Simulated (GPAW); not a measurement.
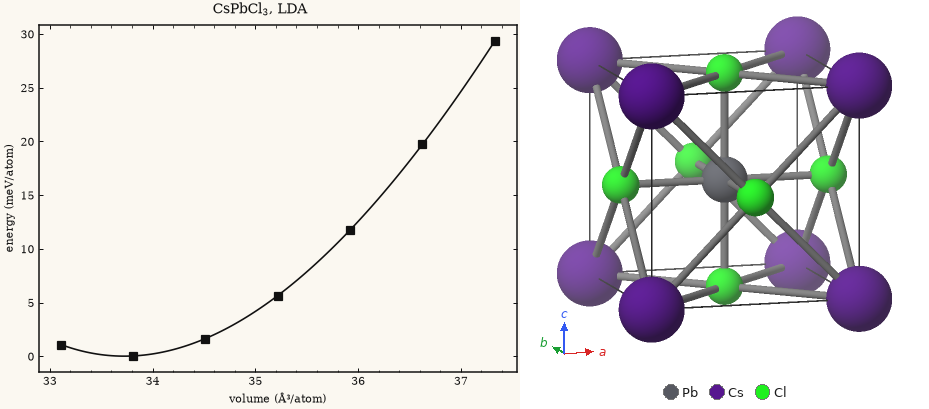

The figure shows the energy against volume for CsPbCl₃, space group Pm-3m (No. 221). The conventional cell is drawn beside the plot.

The given structure:
```
Pb Cs Cl
1.0
     5.60500    0.00000    0.00000
     0.00000    5.60500    0.00000
     0.00000    0.00000    5.60500
Pb Cs Cl
1 1 3
Direct
  0.50000 0.50000 0.50000
  0.00000 0.00000 0.00000
  0.50000 0.00000 0.50000
  0.00000 0.50000 0.50000
  0.50000 0.50000 0.00000
```

Calculation (GPAW 26.7.0): PAW DFT in plane waves, on a grid or in atomic orbitals, no spin polarisation; energies at scaled volumes of the given cell, shape and fractions fixed, counted from the fit's minimum, third-order Birch-Murnaghan fit. Level: LDA.

- k mesh: 4×4×4
- occupations: Fermi–Dirac
- smearing width: 0.05 eV
- potentials: GPAW PAW data sets (gpaw data 1.2.1)
- wave cutoff: 600 eV
- program settings: basis pw

This calculation gives: equilibrium volume 33.72 Å³/atom and bulk modulus 29.7 GPa.

Now Cl is replaced by Br on all its sites, which gives CsPbBr₃ in the same structure. How do these quantities change?

The equilibrium volume rises from 33.72 to 38.24 Å³/atom (+13 %) and the bulk modulus falls from 29.7 to 25.4 GPa (−14 %).

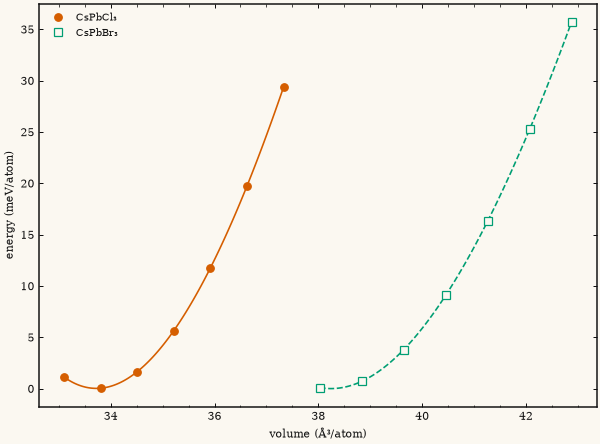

The two results together.

For both, limits of the calculation: spin-orbit coupling left out, heavy elements.

V0 and the bulk modulus come from third-order Birch–Murnaghan fits.

Time and hardware: of two timed runs behind this (LDA equation of state; inputs of 5 atoms), the shorter took 2.2 min of wall time and the longer 4 min, on one thread of AMD EPYC 9R45 (Zen 5) or Arm Neoverse V1. The hosts were shared, so the times are rough.
